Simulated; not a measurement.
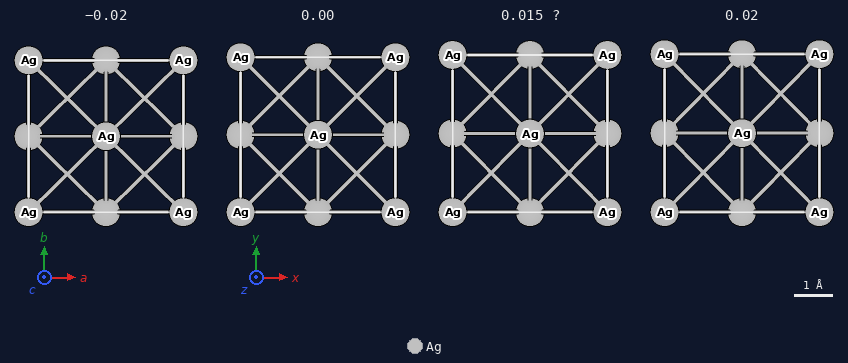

A scan of crystalline Ag (Fm-3m): the cell is strained along y alone, with the atoms kept at their fractional coordinates. x, y and z are the Cartesian axes of the input. A ball-and-stick model of the conventional cell (4 times the calculation's cell), seen along the c axis. Lengths and directions refer to the drawn axes.

These are results of DFT r2SCAN, scalar-relativistic, plane waves, PAW, not measurements. Set-up: plane-wave cutoff 500 eV; k-point mesh 20 × 20 × 20; occupations gaussian; smearing width 0.15 eV; no spin polarisation. Energies (free energies at the smearing named) are counted from the cell as listed in its source, which wasn't relaxed.

| strain | energy change (meV/atom) |
| --- | --- |
| −0.0200 | 6.03 |
| −0.0150 | 3.94 |
| −0.0100 | 2.25 |
| −0.0050 | 0.94 |
| 0.0000 | 0.00 |
| 0.0050 | −0.57 |
| 0.0100 | −0.78 |
| 0.0150 | ? |
| 0.0175 | −0.47 |
| 0.0200 | −0.20 |

One row is withheld. What is its energy?

A straight line between the two neighbours gives −0.57 meV/atom. A cubic through the four nearest rows (0.0050, 0.0100, 0.0175, 0.0200) gives, with Lagrange weights, (−0.0667)(−0.57) + (0.3333)(−0.78) + (1.0667)(−0.47) + (−0.3333)(−0.20) = −0.66 meV/atom. The calculation gives −0.66 meV/atom, so the cubic is right to the digits shown and the straight line 0.09 meV/atom too high, as the curve bends upwards here.

The whole profile:

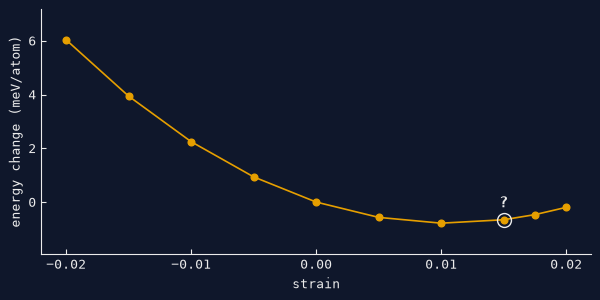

Run times: 10 of the runs behind this (r2SCAN single point) took 10 to 14 s of wall time each (median 12 s), on one thread of AMD EPYC 7R43 (Zen 3) or Intel Xeon Platinum 8488C (Sapphire Rapids). Launch command: `dft run input.yaml --threads 1 --pin off --max-ram 2560MiB --backend cpu --events-out ev --progress --plain --runs-dir out`. The hosts were shared, so the times are rough. The program was a development build.
